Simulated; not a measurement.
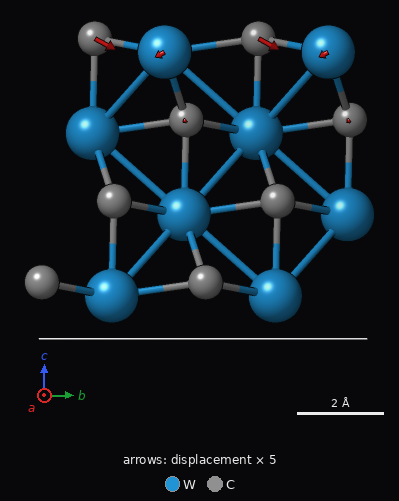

A constrained relaxation of a slab of composition WC (cut from the P-6m2 phase). The starting structure is drawn; red arrows show the displacements, magnified 5 times.

The picture is a ball-and-stick view of the cell of the calculation, outlined in the plane, without the vacuum, seen along the a axis.

Case: clean slab, lower half held. The slab is the (1 0 1) face of WC. 16 atoms are held fixed.

Theory: DFT PBE, scalar-relativistic, plane waves, PAW. (plane-wave cutoff 420 eV; k-point mesh 6 × 4 × 1; occupations gaussian; smearing width 0.1 eV; no spin polarisation; dipole correction; atoms relaxed in a fixed cell; force threshold 0.03 eV/Å; at most 70 steps)

### Which element moves most?

Carbon: up to 0.12 Å, against 0.05 Å for tungsten.

### What did the optimiser do to the structure, and how much energy did it gain?

The energy falls by 0.496 eV per cell of the calculation in 5 geometry steps. The largest force component left free by the constraints goes from 1.1 to 0.0065 eV/Å. The largest moves, 0.12 Å, are those of C atoms. Largest moves by element: C 0.12 Å, W 0.05 Å. The cell stays as it was. Some distances before and after: C–W 2.207 → 2.350 Å, C–W 2.207 → 2.096 Å, C–W 2.207 → 2.146 Å, W–W 2.922 → 2.872 Å. Among the angles between lasting bonds that change: W–C–W 82.9° → 88.4°, W–C–W 82.9° → 85.2°, W–C–W 135.1° → 133.0°. Cost: 10 min on 4 threads of Arm Neoverse V1, with other jobs on the host, peak memory 4.2 GiB.
